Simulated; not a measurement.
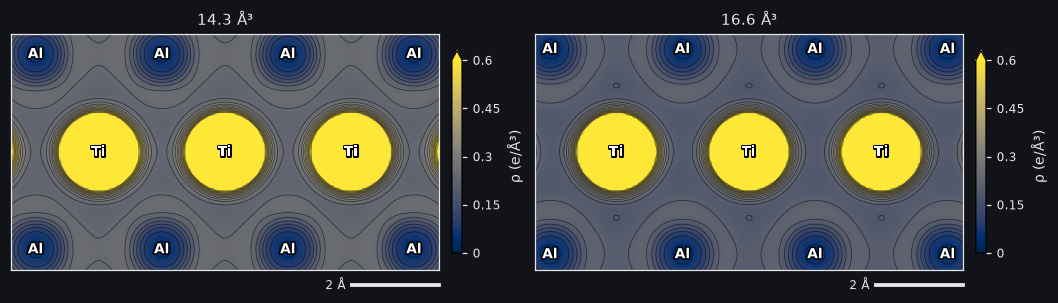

TiAl. The valence electron density of cells scaled evenly to different volumes (given per atom above each panel), on the (101̄) plane of each (indices in the axes of the cell below), at one length scale and on one colour scale.

A structure from a database of computed crystals, not necessarily the ambient phase; computed without spin polarisation; PAW files of the earlier set (soft_1).

Method: DFT LDA, scalar-relativistic, plane waves, PAW.

In a PAW calculation such maps are meaningful between the atoms, not at the nuclei.

The largest cell:

```
Ti Al
1.0
     3.04115    0.00000    0.00000
     0.00000    3.04115    0.00000
     0.00000    0.00000    3.59342
Ti Al
1 1
Direct
  0.00000 0.00000 0.00000
  0.50000 0.50000 0.50000
```

| volume (Å³/atom) | Ti–Al contact in the plane (Å) | ρ at its midpoint (e/Å³) | pressure (GPa) | 
| --- | --- | --- | --- |
| 14.33 | 2.667 | 0.232 | 9.0 | 
| 15.70 | 2.750 | ? | ? | 
| 16.62 | 2.802 | 0.196 | −9.0 | 

Question: Estimate the missing row, and compare with the calculation.

Answer: Over the known rows ln ρ falls by 1.25 per Å of Ti–Al distance (the line through the two), which gives 0.209 e/Å³ at 2.750 Å; the calculation gives 0.209 e/Å³. For the pressure, a straight line in volume between the neighbouring rows gives −1.8 GPa; the calculation gives −3.4, lower because pressure rises ever faster on compression.

Cost: 3 timed runs behind this (LDA single point; inputs of 2 atoms) took 4.5 to 4.8 s of wall time each, on one thread of AMD EPYC 9R45 (Zen 5). Launch command: `dft run input.yaml --threads 1 --pin off --max-ram 2048MiB --backend cpu --events-out ev --progress --plain --runs-dir out`. The hosts were shared with other jobs. The program was a development build.
